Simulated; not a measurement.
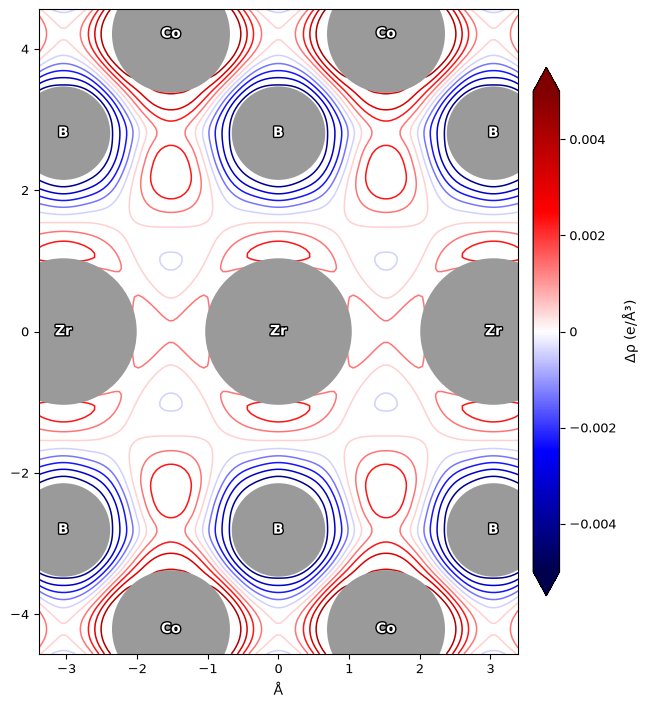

ZrCo3B2: difference of two self-consistent densities at the same geometry, ρ(PBEsol) − ρ(PBE), on the (110) plane of the conventional cell. Grey discs cover the cores, where the PAW densities can't be compared. Cores are masked to 1.0 Å (Zr), 0.8 Å (Co) and 0.7 Å (B).

Space group P6/mmm; spin-polarised.

Both runs: unnamed code, scalar-relativistic, plane waves and PAW, same cutoff, k-points and PAW files (made with PBE).

### How does the change of level move the electrons?

Against PBE, and outside the masked cores, the largest gain lies at the edge of the masked core of Co, and the largest loss lies at the edge of the masked core of B. Bader charges are Zr +1.62, Co −0.25 and B −0.43 e with PBE and Zr +1.59, Co −0.29 and B −0.37 e with PBEsol. Among metals such charges hang on how the charge between the atoms is shared out. At this volume the pressure is −1 GPa with PBE and −9 GPa with PBEsol.

Run times: of two timed runs behind this (inputs of 6 atoms), the shorter took 77 s of wall time and the longer 95 s, on 2 threads of Arm Neoverse N1. The hosts were shared, and the program was a development build.
